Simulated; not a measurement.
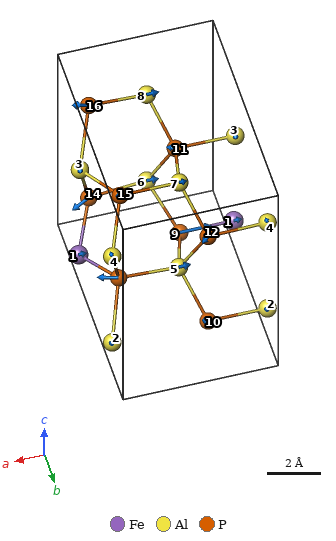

This is a relaxation of a defect cell of composition Al7FeP8 (cell charge +1) (coarse preliminary run). The starting structure is drawn; blue arrows show the displacements, magnified 20 times.

Style: ball-and-stick. Shown: the cell of the calculation, from a free direction.

Case: Fe on a Al site (b), charge +1, atoms relaxed at the host's cell.

The calculation used DFT PBE, scalar-relativistic, plane waves, PAW.

Input
```yaml
crystal:
  lattice:
    - [0.0, 0.0, 6.3808424444]
    - [3.887622419, -6.7335595501, 0.0]
    - [3.8876224188, 6.7335595502, 0.0]
  atoms:
    - { symbol: Fe, position: [0.00538914, 0.3333333333, 0.1666666667], spin: 4.0 }
    - { symbol: Al, position: [-0.0016848016, 0.8316338912, 0.1632677825] }
    - { symbol: Al, position: [-0.0016848016, 0.3367322175, 0.6683661088] }
    - { symbol: Al, position: [-0.0016848016, 0.8316338912, 0.6683661088] }
    - { symbol: Al, position: [0.4982495904, 0.662678707, 0.3313393535] }
    - { symbol: Al, position: [0.4982495904, 0.1686606465, 0.3313393535] }
    - { symbol: Al, position: [0.4977217313, 0.6666666667, 0.8333333333] }
    - { symbol: Al, position: [0.4982495904, 0.1686606465, 0.837321293] }
    - { symbol: P, position: [0.3535654737, 0.3333333333, 0.1666666667] }
    - { symbol: P, position: [0.3821434831, 0.8342743313, 0.1685486626] }
    - { symbol: P, position: [0.3821434831, 0.3314513374, 0.6657256687] }
    - { symbol: P, position: [0.3821434831, 0.8342743313, 0.6657256687] }
    - { symbol: P, position: [0.876157561, 0.6386483839, 0.3193241919] }
    - { symbol: P, position: [0.876157561, 0.1806758081, 0.3193241919] }
    - { symbol: P, position: [0.8787261558, 0.6666666667, 0.8333333333] }
    - { symbol: P, position: [0.876157561, 0.1806758081, 0.8613516161] }
  host:
    lattice:
      - [3.8876224189, 0.0, 0.0]
      - [-1.9438112095, 3.3667797751, 0.0]
      - [0.0, 0.0, 6.3808424444]
    atoms:
      - { symbol: Al, position: [0.3333333333, 0.6666666667, 4.68392e-05] }
      - { symbol: Al, position: [0.6666666667, 0.3333333333, 0.5000468392] }
      - { symbol: P, position: [0.3333333333, 0.6666666667, 0.3749531608] }
      - { symbol: P, position: [0.6666666667, 0.3333333333, 0.8749531608] }
total_charge: 1
basis:
  ecutwfc: 420
  xc_grid: 2
kpoints:
  mp_grid: { grid: [1, 1, 1], shift: [0.0, 0.0, 0.0] }
hamiltonian:
  xc: pbe
scf:
  occupations: { method: gaussian, width: 0.01 }
output:
  forces: true
  stress: false
  eigenvalues: true
  populations: true
  charged_corrections:
    defect_position: [4.684e-05, 0.33333333, 0.16666667]
    epsilon: [[10.2174, 0.0, 0.0], [0.0, 10.2174, 0.0], [0.0, 0.0, 10.9919]]
magnetization:
  spin_polarized: true
relax:
  adjacent_minimum: "off"
  f_tol: 0.025
  max_steps: 45
```

Run as
```bash
dft run input.yaml --threads 4 --pin off --max-ram 10240MiB --backend cpu --events-out ev --progress --plain --runs-dir out
```

Question: Which element moves most?

Answer: Phosphorus: up to 0.066 Å, against 0.026 Å for aluminium.

Question: What did the optimiser do to the structure, and how much energy did it gain?

Answer: The largest move is that of P9, 0.066 Å along −a. By element the largest moves are P 0.066 Å, Al 0.026 Å, Fe 0.017 Å. The cell stays as it was. Among the contacts that change: Al5–P13 2.417 → 2.483 Å, Fe1–P9 2.222 → 2.173 Å, Fe1–P13 2.215 → 2.178 Å, Al7–P15 2.431 → 2.458 Å. The energy falls by 93.3 meV per cell of the calculation in 3 geometry steps. Largest force component: 0.64 eV/Å at the start, 0.01 eV/Å at the end. The program noted that the starting moments weren't kept. The run took 5.2 s on 4 threads of Arm Neoverse V2 (shared host), peak memory 0.44 GiB.

Limits of the set-up: the periodic images lie only 6.4 Å apart, so the values are limited by the cell's size; the cell is charged, on a uniform background, and energies carry no finite-size correction.
